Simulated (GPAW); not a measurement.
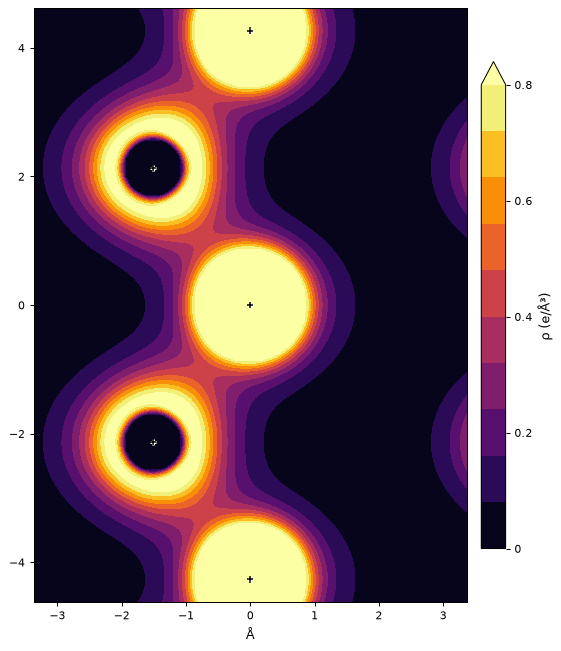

The valence electron density on a plane through atoms (crosses mark nuclei in the plane).

Theory: Kohn-Sham DFT of a periodic cell, PBE, GPAW PAW data sets (gpaw-data 1.2.1) (GPAW).

Candidates:
A. InAs, a = 6.04 Å, b = 6.04 Å, c = 6.04 Å, α = 90.00°, β = 90.00°, γ = 90.00°. Space group F-43m; computed pressure about 4 GPa in this cell.
B. Nb, a = 3.33 Å, b = 3.33 Å, c = 3.33 Å, α = 90.00°, β = 90.00°, γ = 90.00°. Space group Im-3m; computed pressure about −3 GPa in this cell.
C. NbB2, a = 3.09 Å, b = 3.09 Å, c = 3.31 Å, α = 90.00°, β = 90.00°, γ = 120.00°. Space group P6/mmm; computed pressure about 5 GPa in this cell.

> Which system is this?

Candidate A: InAs on the (101) plane of the conventional cell, which holds In and As. In–As (2.61 Å): ρ at the midpoint is about 0.42 e/Å³.

Cost: 3 timed runs behind this (PBE single point) needed 13 to 47 s of wall time each, on one thread of Arm Neoverse N1 or Arm Neoverse V1. The hosts were shared with other jobs, which can slow a run.
